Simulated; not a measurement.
Na

The calculation's input:

```
crystal:
  lattice:
    - [-2.134839, 2.178758, 2.118313]
    - [2.143958, -2.240754, 2.189428]
    - [2.056614, 2.162529, -2.180309]
  atoms:
    - { symbol: Na, position_ang: [0.018092688, -0.026873196, 0.05879008] }
hamiltonian:
  xc: { exchange: rpw86, correlation: pbe }
  pseudopotentials: { kind: paw, partial_waves: polarizable }
kpoints:
  mp_grid: { grid: [7, 7, 7] }
scf:
  occupations: { method: fermi_dirac, width: 0.1 }
output:
  forces: true
  stress: true
  eigenvalues: true
  write_density: true
  write_potential: true
  elf: true
  volumetric_format: npy
```

Run with:

```sh
dft run input.yaml --threads 1 --pin off --max-ram 2560MiB --backend cpu --events-out ev --progress --plain --runs-dir out
```

Below, planes, directions and counts refer to the conventional cell (a = 3.63 Å, b = 3.70 Å, c = 3.71 Å, α = 108.25°, β = 110.26°, γ = 108.01°).

Space group P-1; changed on purpose from its base cell (cell strained at random at fixed volume).

These are results of Kohn-Sham DFT of a periodic cell, rPW86-PBE, built-in PAW polarizable, not measurements.

What will maps of the valence pseudo-density and electron localisation function show?

Answer. Na–Na (3.70 Å): ρ is about 0.03 e/Å³ halfway; the ELF is about 0.40 at the midpoint.
Na–Na (3.80 Å): ρ at the midpoint is about 0.02 e/Å³; the ELF is about 0.40 at the midpoint.

Metal or insulator at this level of theory?

Answer. It has no gap at the Fermi level in this calculation.

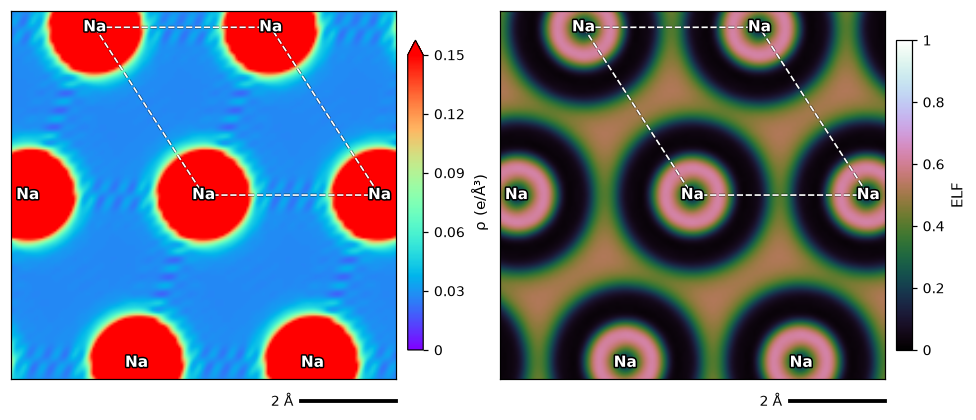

Computed valence pseudo-density and electron localisation function on the (101̄) plane of the conventional cell, in this order. 

In a PAW calculation such maps are meaningful between the atoms, not at the nuclei.

Time and hardware: the run behind this took 4.6 s of wall time on one thread of Arm Neoverse V1, with a peak memory of 0.33 GiB. The host was shared, so the time is rough. The program was a development build.
